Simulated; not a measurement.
**TiAl3: a failed or faulty run and its cure**

System: TiAl3 (I4/mmm, 8 atoms in the cell).
Method of the first run: DFT, PBE, plane waves, PAW.

The structure derives from a Materials Project entry. Text and figures count atoms from 1; the logs count them from 0 in places.

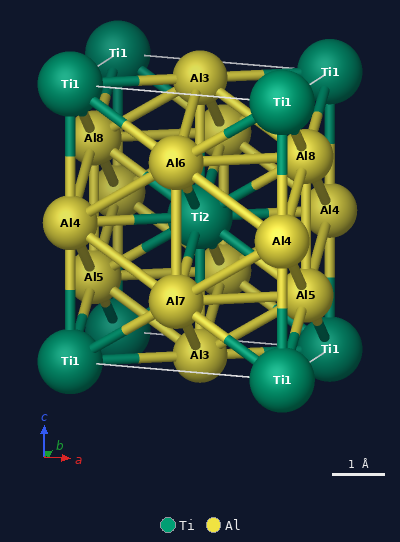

Fig. 1: The structure (ball-and-stick view of the cell of the calculation, seen slightly off an axis; atoms are numbered from 1 in the order of the input).

**The input, the first run**
```yaml
crystal:
  lattice:
    - [1.9226734295, -1.9226734295, -4.3114047961]
    - [1.9226734295, -1.9226734295, 4.3114047961]
    - [-3.8453468589, -3.8453468589, 0.0]
  atoms:
    - { symbol: Ti, position: [0.0, 0.0, 0.0] }
    - { symbol: Ti, position: [0.5, 0.5, 0.5] }
    - { symbol: Al, position: [0.5, 0.5, 0.0] }
    - { symbol: Al, position: [0.0, 0.0, 0.5] }
    - { symbol: Al, position: [0.0, 0.5, 0.25] }
    - { symbol: Al, position: [0.5, 0.0, 0.75] }
    - { symbol: Al, position: [0.5, 0.0, 0.25] }
    - { symbol: Al, position: [1.0, 0.5, 0.75] }
basis:
  ecutwfc: 420
kpoints:
  mp_grid: { grid: [8, 8, 6] }
hamiltonian:
  xc: pbe
scf:
  occupations: { method: fermi_dirac, width: 0.3 }
  n_extra_bands: 0
  max_iter: 60
output:
  forces: true
  eigenvalues: true
  stress: true
```

Command:
```bash
dft run input.yaml --threads 2 --pin off --max-ram 5120MiB --backend cpu --events-out ev --progress --plain --runs-dir out
```

Hardware: 2 threads of Intel Xeon @ 2.90GHz (Ice Lake), 16 GiB of memory available, shared host.

**Output (the first run)**
```
Error: inconsistent input (scf.n_extra_bands, scf.occupations.method): n_bands = 21 leaves no empty band above the 21 bands per channel that the deck's 42 electrons occupy, and the occupations search for the Fermi level (a smearing at a finite width, or tetrahedra): a level found among occupied bands alone can fill a metal as an insulator; raise scf.n_extra_bands until at least 22 bands are solved (omitted, it auto-derives to 32) (see scf.n_extra_bands in the input reference)
```

**What should be changed in this input?**

This input holds a deliberate fault: too few bands (`scf.n_extra_bands` and `scf.occupations`). Smearing needs empty bands above the Fermi level. The program refused the input: “inconsistent input (scf.n_extra_bands, scf.occupations.method): n_bands = 21 leaves no empty band above the 21 bands per channel that the deck's 42 electrons occupy, and the occupations search for the Fermi level (a smearing at a finite width, or tetrahedra): a level found among occupied bands alone can fill a metal as an insulator …”

A run of the same system that converges differs from this input as follows (lines with − go, lines with + come):
```diff
-  occupations: { method: fermi_dirac, width: 0.3 }
-  n_extra_bands: 0
-  max_iter: 60
+  occupations: { method: gaussian, width: 0.15 }
```

**Output, shortened to warnings, some set-up lines, iterations and results (the second run)**
```
Basis set: ecut = 420 eV, 2525 PW (Γ), exchange–correlation on 72×72×80 points (8 copies of the dense FFT grid, shifted against one another)
Symmetry: 16 space group operations
k-points: 84 of 384
Initial density: superposition of atomic densities (neutral atoms: chi_scale 0, normalization atom), corrected by the library's trained network
[...]
SCF iter   1: F=—  HF=-8227.554253 eV  |F-HF|=—  |Δ(HF+E_count)|=         —  Δρ=3.26e-3  dr2=2.02e-2  ethr=1.77e-3  ⟨swp⟩=6.3  Hψ=11869  notcnv=0
SCF iter   2: F=—  HF=-8227.551834 eV  |F-HF|=—  |Δ(HF+E_count)|=   2.42e-3  Δρ=1.60e-3  dr2=4.65e-3  ethr=4.81e-5  ⟨swp⟩=1.0  Hψ=3110  notcnv=0  defer=1
SCF iter   3: F=—  HF=-8227.551340 eV  |F-HF|=—  |Δ(HF+E_count)|=   4.94e-4  Δρ=3.37e-4  dr2=1.48e-4  ethr=1.11e-5  ⟨swp⟩=2.0  Hψ=2849  notcnv=0  defer=1
SCF iter   4: F=—  HF=-8227.551322 eV  |F-HF|=—  |Δ(HF+E_count)|=   1.76e-5  Δρ=9.52e-5  dr2=1.77e-5  ethr=3.52e-7  ⟨swp⟩=2.3  Hψ=3257  notcnv=0  defer=1
SCF iter   5: F=—  HF=-8227.551221 eV  |F-HF|=—  |Δ(HF+E_count)|=   1.01e-4  Δρ=1.25e-5  dr2=1.93e-7  ethr=4.20e-8  ⟨swp⟩=2.1  Hψ=2985  notcnv=0  defer=1
SCF iter   6: F=-8227.551221 eV  HF=-8227.551221 eV  |F-HF|=4.13e-9  |Δ(HF+E_count)|=   2.22e-9  Δρ=3.16e-6  dr2=8.99e-9  ethr=2.38e-10  ⟨swp⟩=8.4  Hψ=9450  notcnv=0
SCF 1 converged in 6 iterations: F = -8227.551221 eV  dr2 = 8.99e-9
SCF converged after 6 iterations
Free energy (F): -8227.551221 eV
Harris-Foulkes:  -8227.551221 eV  (|F-HF|=4.13e-9)
Internal energy: -8227.518445 eV  (E = F + TS)
E sigma→0 (E₀):  -8227.534833 eV
Entropy (-TS):   -0.032776 eV (-4.097 meV/atom)
Fermi energy:    9.492588 eV
--- Per-component energies (eV) ---
  E_band       = -309.237488
  E_kinetic    = 686.021672
  E_local      = -2393.517112  (includes V_loc(G=0)·N_el)
  E_nonlocal   = 80.313663
  E_hartree    = 1052.334671
  E_xc         = -435.675715
  E_vxc        = -420.731650  (∫ρ·V_xc dr)
  E_paw        = -4901.219250  (= ΣΔE_a)
  E_vpaw       = -365.997191  (= ΣTr[D̂ρ^β])
  E_aug_tail   = 0.000233  (compensation charges beyond the density's cutoff)
  E_ewald      = -2315.776607
  E_smearing   = -0.032776  (= −TS)
  E_closure    = -0.000000  (closes the sum)
  Σ components = -8227.551221   (vs F -8227.551221, Δ=0.00e0)
--- Forces (eV/Å), atoms counted from 1 ---
  atom   1  Ti    -0.00000000    -0.00000000     0.00000000
  atom   2  Ti     0.00000000    -0.00000000    -0.00000000
  atom   3  Al     0.00000000    -0.00000000     0.00000000
  atom   4  Al     0.00000000    -0.00000000     0.00000000
  atom   5  Al    -0.00000000     0.00000000     0.00000000
  atom   6  Al    -0.00000000    -0.00000000     0.00000000
  atom   7  Al    -0.00000000     0.00000000     0.00000000
  atom   8  Al     0.00000000     0.00000000     0.00000000
  max |Σ_I F_I| component: 2.78e-17 eV/Å
--- Stress (GPa, compression-positive) ---
        0.033274      -0.042778      -0.000000
       -0.042778       0.033274       0.000000
       -0.000000       0.000000      -0.113428
  P = ⅓ Tr σ = -0.0156 GPa (-0.156 kbar)
```

**The two runs side by side**

| quantity | the first run | the second run |
| --- | --- | --- |
| outcome | refused | converged |
| free energy per atom (eV) | – | −1028.4439 |
| gap on the mesh (eV) | – | 0.00 |
| pressure (GPa) | – | −0.02 |
| volume per atom (Å³) | – | 15.94 |
| largest force (eV/Å) | – | 0.000 |
| SCF iterations | – | 6 |
| irreducible k-points | – | 84 |
| plane waves at Γ | – | 2525 |
